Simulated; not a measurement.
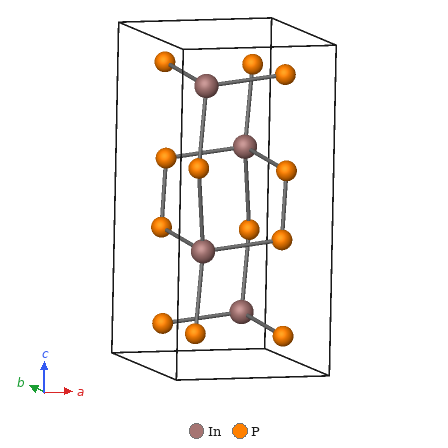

System: InP₃, space group R-3m (No. 166). The picture shows the cell.

The given structure:
```xyz
16
Lattice="3.7150 -2.1448 -3.2794 0.0000 4.2897 -3.2794 7.4300 4.2897 6.5588" Properties=species:S:1:pos:R:3 pbc="T T T"
In    7.4300    4.2897   -0.5908
In    3.7150    2.1448   -3.8702
In    7.4300    4.2897    3.8702
In    3.7150    2.1448    0.5908
P     9.4863    3.1025    2.7239
P     5.7713    0.9576   -0.5555
P     7.4300    6.6641    2.7239
P     3.7150    4.5193   -0.5555
P     5.3737    3.1025    2.7239
P     1.6587    0.9576   -0.5555
P     5.3737    5.4769    0.5555
P     1.6587    3.3321   -2.7239
P     9.4863    5.4769    0.5555
P     5.7713    3.3321   -2.7239
P     7.4300    1.9153    0.5555
P     3.7150   -0.2296   -2.7239
```

Calculation: rigid slide of a crystal across a plane by tilting cell vector c, one fault a cell, unrelaxed, by plane-wave density functional theory with PAW datasets, free energies less that of the undisturbed cell; scalar-relativistic. Level: PBEsol, no spin polarisation.

```csv
setting,value
wave cutoff,420 eV
k mesh,7×7×4
occupations,Gaussian
smearing width,0.15 eV
k shift,"(0, 0, 0) (mesh steps)"
start,relaxed
height of the cut,0 (fraction of cell vector c)
slip vector,"(1, 0) (multiples of cell vectors a and b)"
```

Predict the fault energy against slip. The slip takes the values 0.0, 0.1, 0.2, 0.3, 0.4, 0.5, 0.6, 0.7, 0.8, 0.9.

The highest fault energy among the points, a lower bound to the barrier to rigid slip along this vector, is 1440 mJ/m² at slip 0.7; a local minimum of 1020 mJ/m² at slip 0.5 lies on this line, which needn't make it a metastable fault. The spacing at cut is 2.21 Å.

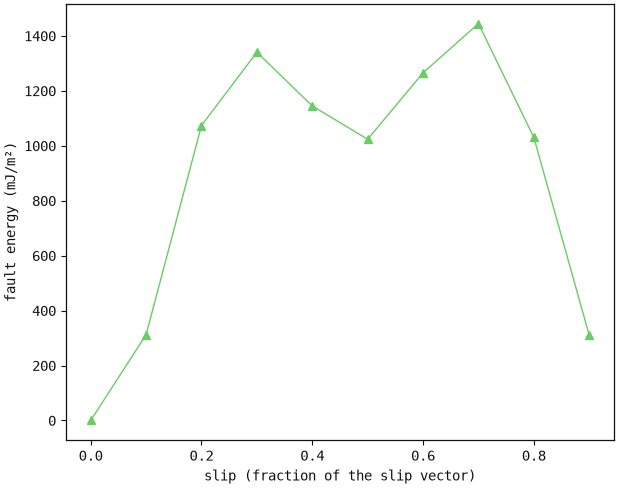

Run times: 10 of the runs behind this (PBEsol single point; inputs of 16 atoms) needed 28 to 51 s of wall time each (median 39 s), on 2 threads of Intel Xeon 6975P-C (Granite Rapids). Launch command: `dft run input.yaml --threads 2 --pin off --max-ram 5120MiB --backend cpu --events-out ev --progress --plain --runs-dir out`. The hosts were shared with other jobs. The program was a development build.
